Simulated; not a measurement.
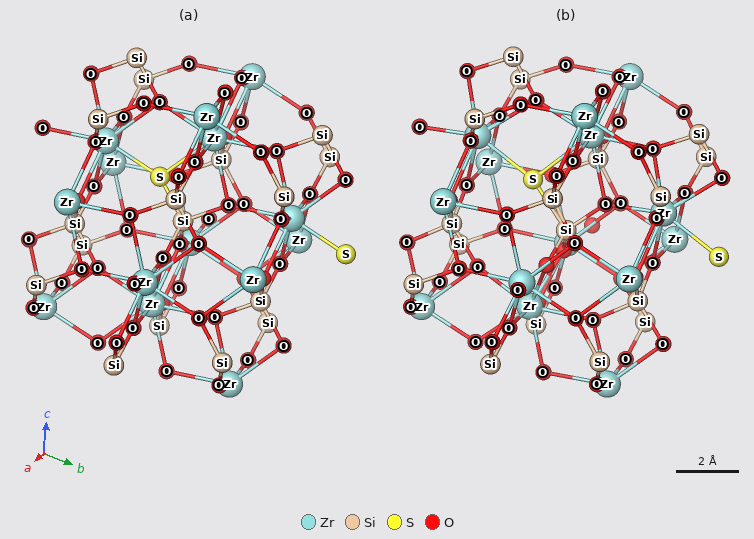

The structure of a defect cell of composition Zr$_{6}$Si$_{6}$SO$_{23}$ before (left) and after (right) a relaxation, at one scale.

A ball-and-stick model of the atoms within 5.8 Å of the atom that moves most (axes of the cell of the calculation (origin shifted)), seen slightly off an axis.

All numbers below come from DFT PBEsol, scalar-relativistic, plane waves, PAW. (plane-wave cutoff 420 eV; k-point mesh 2 × 2 × 2; occupations gaussian; smearing width 0.02 eV; no spin polarisation; atoms relaxed in a fixed cell; force threshold 0.03 eV/Å; at most 40 steps)

Summarise the run.

Answer. The largest move is that of a Si atom, 0.36 Å along [−1 3 −2]. Largest moves by element: Si 0.36 Å, O 0.30 Å, Zr 0.23 Å, S 0.16 Å. The cell doesn't change. Among the contacts that change: S–Si 1.631 → 1.978 Å, S–Zr 2.263 → 2.492 Å, O–Zr 2.129 → 1.953 Å, S–Zr 2.129 → 2.298 Å. Among the angles between lasting bonds that change: Zr–O–Si 99.0° → 113.2°, Zr–S–Si 149.6° → 160.7°, Zr–O–Si 149.6° → 139.0°. After 6 accepted moves (8 points after the start) the energy has fallen by 4.387 eV per cell of the calculation. The largest force component goes from 17 to 0.012 eV/Å. The line search rejected the trial step at point 5 of the run, counted from 0. 1 step only repeated the SCF at the same geometry. Cost: 42 s on 8 threads of Arm Neoverse V1 (shared host), peak memory 1.9 GiB.

Limits of the set-up: the periodic images lie only 6.6 Å apart, so the values are limited by the cell's size.
